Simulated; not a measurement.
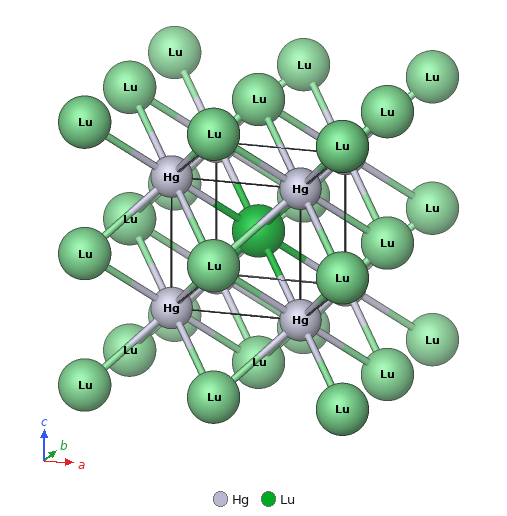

We look at a ball-and-stick model of the crystal slightly off an axis. The wireframe shows the simulation cell. Atoms outside the box are added where they are bonded to one inside, in fainter colours.

```yaml
crystal:
  lattice:
    - [3.61487, 0.00000, 0.00000]
    - [0.00000, 3.61487, 0.00000]
    - [0.00000, 0.00000, 3.61487]
  atoms:
    - { symbol: Hg, position: [0.00000, 0.00000, 0.00000] }
    - { symbol: Lu, position: [0.50000, 0.50000, 0.50000] }
```

Calculation details: DFT, PAW plane waves, r2SCAN; wavefunction cutoff 500 eV, Brillouin-zone sampling on a 9×9×9 mesh, Fermi-Dirac smearing of 0.054 eV, no spin polarisation.

Q: Predict the Bader charges.

A: Lu +1.60 e; Hg -1.60 e.

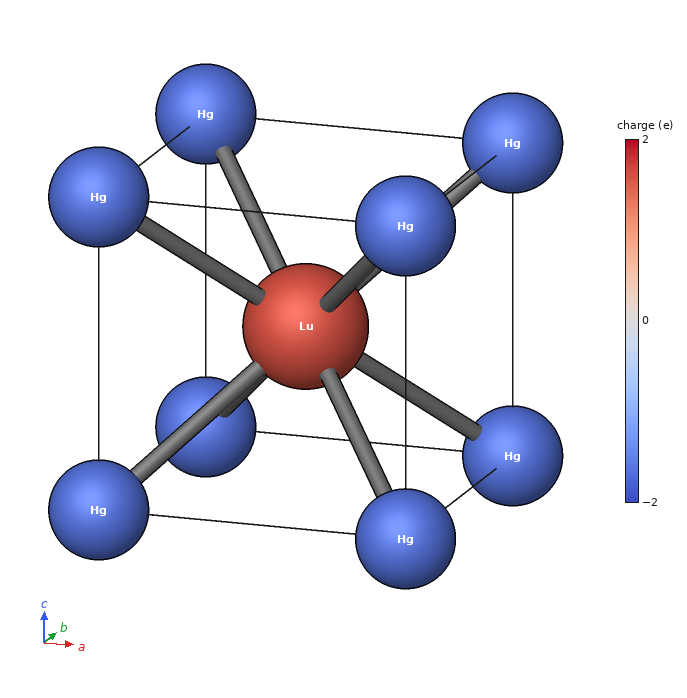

The atoms coloured by those charges.

The picture shows a structure as deposited in the Crystallography Open Database, scaled to 100.7 % of the listed volume; the geometry isn't optimised. It went into a calculation with the program.

Cost: the run behind this (2 atoms in its input) took 28 s of wall time on one thread (processor not recorded). The program was a development build.
